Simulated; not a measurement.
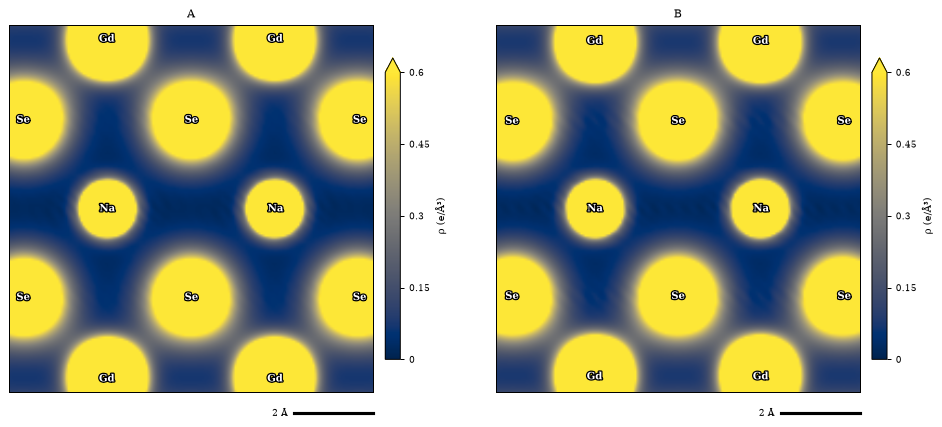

NaGdSe2. The valence electron density of two cells that differ in size, on the (011) plane of each (indices in the axes of the calculation cell), at one length scale and on one colour scale; one has 26.6 and the other 27.6 Å³ an atom.

Method: Kohn-Sham DFT of a periodic cell, r2SCAN, built-in PAW.

In a PAW calculation such maps are meaningful between the atoms, not at the nuclei.

Q: Which panel shows the smaller cell, and what does the compression change?

A: Panel B is the smaller cell, by 4 % in volume. From the larger cell to the smaller, Na–Se goes from 3.09 to 3.05 Å, and the density at its midpoint from 0.11 to 0.12 e/Å³; Gd–Se goes from 2.96 to 2.92 Å; the pressure goes from −2.7 to −0.9 GPa; the Kohn–Sham gap goes from 2.0 eV to 2.0 eV.

Of two timed runs behind this (r2SCAN single point; inputs of 4 atoms), the shorter took 1.8 min of wall time and the longer 2.2 min, on 2 threads of Intel Xeon at 2.5 GHz (Skylake/Cascade Lake). The hosts were shared, and the program was a development build.
